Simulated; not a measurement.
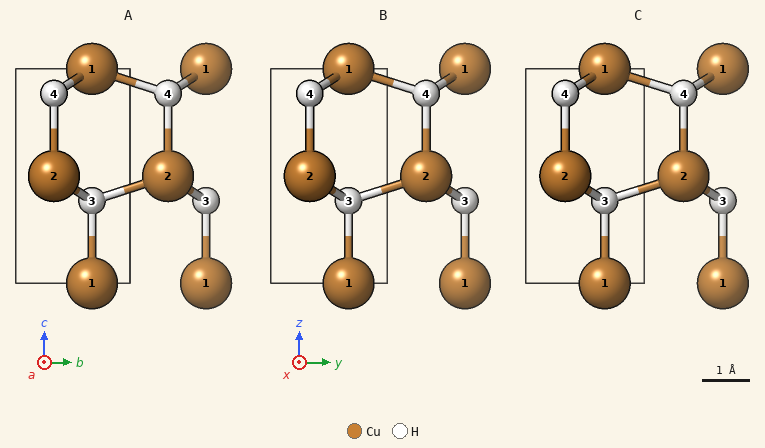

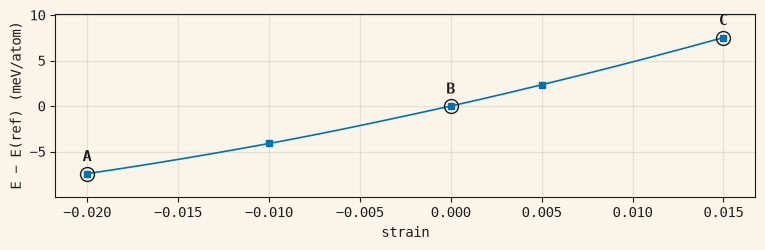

A crystal of CuH (P6_3mc): the cell is strained along y alone, with the atoms kept at their fractional coordinates. x, y and z are the Cartesian axes of the input. The lettered frames are marked on the plot. A ball-and-stick model of the cell of the calculation, repeated 2 × 2 × 1 with one cell outlined, seen along the a axis.

Method: DFT PBEsol, scalar-relativistic, plane waves, PAW. (plane-wave cutoff 420 eV; k-point mesh 15 × 15 × 8; occupations gaussian; smearing width 0.05 eV; no spin polarisation). Energies (free energies at the smearing named) are counted from the cell as listed in its source, which wasn't relaxed.

**Describe the profile.**

The lowest computed point lies at the strain −0.02 (−7.4 meV/atom). The energy is still falling at the end of the range, so the minimum along this coordinate lies there or beyond. The unrelaxed reference is under a pressure of −8.8 GPa, which tilts the curve. The distortion takes the space group from P6_3mc to Cmc2_1. At the strain −0.02 the cell of the drawing goes b 2.893 → 2.850 Å, γ 120.0° → 120.5°.

The computed points:

```
strain  E − E(ref) (meV/atom)
−0.020                   −7.4
−0.010                   −4.1
 0.000                    0.0
 0.005                    2.3
 0.015                    7.5
```

Cost: 5 of the runs behind this (PBEsol single point; inputs of 4 atoms) needed 9.4 to 24 s of wall time each (median 20 s), on one thread (processor not recorded). Launch command: `dft run input.yaml --threads 1 --pin off --max-ram 1228MiB --backend cpu --events-out ev --progress --plain --runs-dir out`. The program was a development build.
